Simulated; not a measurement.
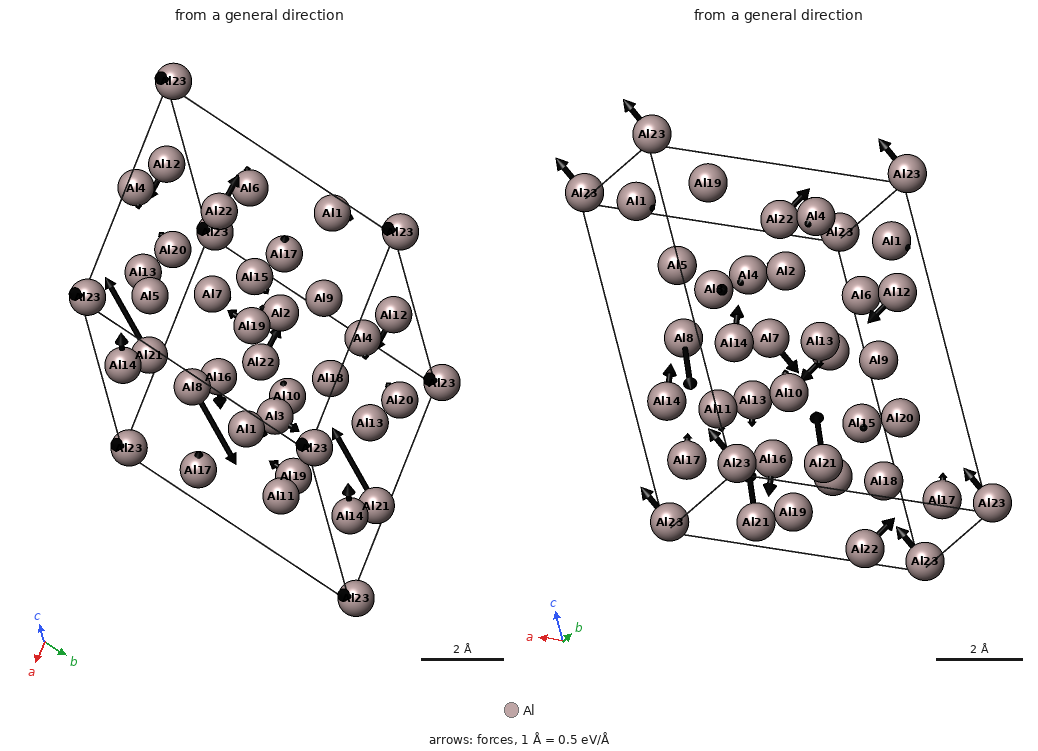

A spheres-only rendering, viewed from two general directions. The simulation cell is outlined; an atom on or near a face, edge or corner is repeated at each equivalent position. The arrows are the computed forces on the atoms.

System: Al. All computed values are from DFT PBE, scalar-relativistic, plane waves, PAW. Settings: a kinetic-energy cutoff of 420 eV, a 4×4×4 grid in reciprocal space, Gaussian smearing of 0.1 eV, no spin polarisation.

Has this structure been optimised to equilibrium?

Answer. No. The atoms still feel forces of up to about 0.89 eV/Å, far above a usual threshold of 0.01 to 0.03 eV/Å.

Which atom feels the largest force?

Answer. Al8 and Al21, about 0.89 eV/Å.

The model was built from a structure listed in the Materials Project. Later steps of the study changed the cell or its atoms. It was run through an electronic-structure code as a DFT input.

The PBE single point behind this (23 atoms in its input) took 20 s (wall time) on 4 threads of Arm Neoverse V1, with a peak memory of 1.3 GiB. The host was shared with other jobs. The program was a development build.
